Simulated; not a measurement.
System: La.

Space group P6_3/mmc.

```cif
data_structure
_symmetry_space_group_name_H-M 'P 1'
_symmetry_Int_Tables_number 1
_cell_length_a 3.7500
_cell_length_b 3.7500
_cell_length_c 6.0700
_cell_angle_alpha 90.000
_cell_angle_beta 90.000
_cell_angle_gamma 120.000
_cell_volume 73.92
loop_
_atom_site_label
_atom_site_type_symbol
_atom_site_fract_x
_atom_site_fract_y
_atom_site_fract_z
_atom_site_occupancy
La1 La 0.33333 0.66667 0.25000 1
La2 La 0.66667 0.33333 0.75000 1
```

Theory: DFT r2SCAN, scalar-relativistic, plane waves, PAW.

What makes up the frontier states of this crystal?

The calculation finds no gap at the Fermi level. The states at the Fermi level: La 5d (80 %) and La 4f (10 %) (semilocal functionals place f levels too near the Fermi level) by Löwdin projection on a minimal orbital set.

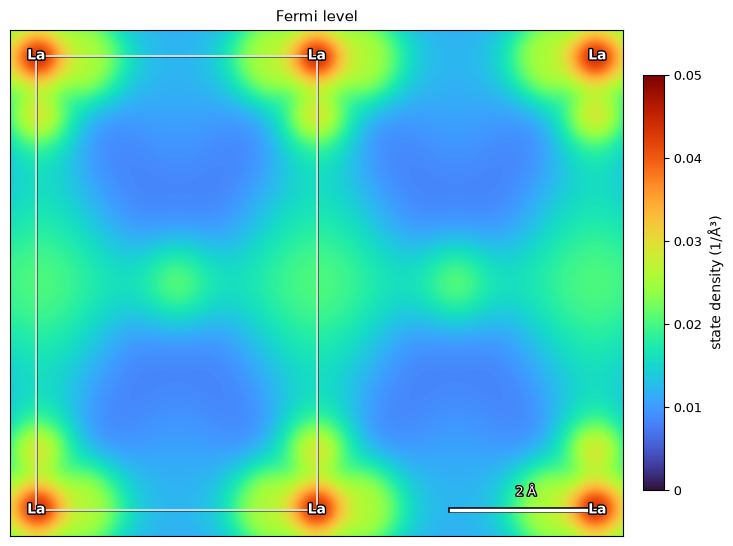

Computed densities of these states (window −0.25 to +0.25 eV about the Fermi level) on the (100) plane of the conventional cell.

In a PAW calculation such maps are meaningful between the atoms, not at the nuclei.

Of two timed runs behind this (inputs of 2 atoms), the shorter needed 23 s of wall time and the longer 41 s, on one thread of Arm Neoverse N1. Launch command: `dft run input.yaml --threads 1 --pin off --max-ram 2560MiB --backend cpu --events-out ev --progress --plain --runs-dir out`. The hosts were shared, so the times are rough. The program was a development build.
